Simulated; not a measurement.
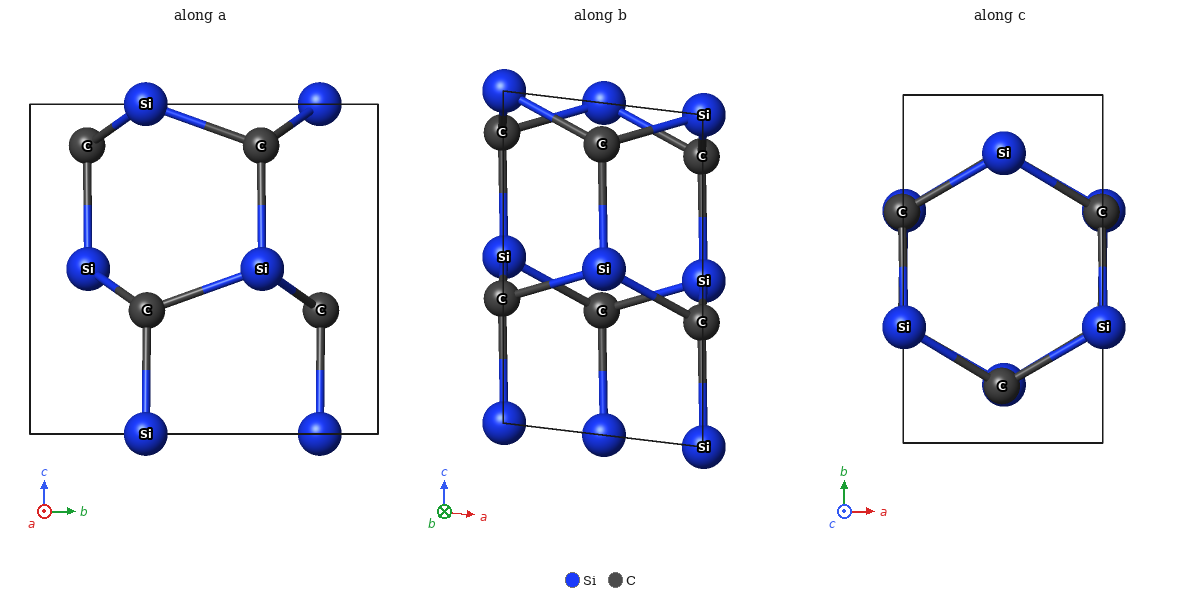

Ball-and-stick model, viewed along the a axis, along the b axis and along the c axis. The conventional unit cell is drawn as a box.

The lattice constants are a = 3.09 Å, b = 5.36 Å, c = 5.11 Å, α = 90.00°, β = 96.84°, γ = 90.00°.

> Formula?

SiC. The cell holds 4 Si, 4 C, counting shared atoms by their share.

> Give the crystal system and centring.

Base-centred monoclinic.

> State the space group and its number.

Cc (No. 9), with Si on 4a and C on 4a.

> How far does the bonding extend?

The bonds build a three-dimensional framework.

The structure comes from a structure listed in the Materials Project. The cell was then strained or its atoms displaced on purpose. It was the input of a calculation with the program.

The run behind this (4 atoms in its input, 2 SCF iterations) needed 19 s (wall time) on one thread of Arm Neoverse V2, with a peak memory of 0.41 GiB. The host was shared, so the time is rough. The program was a development build.
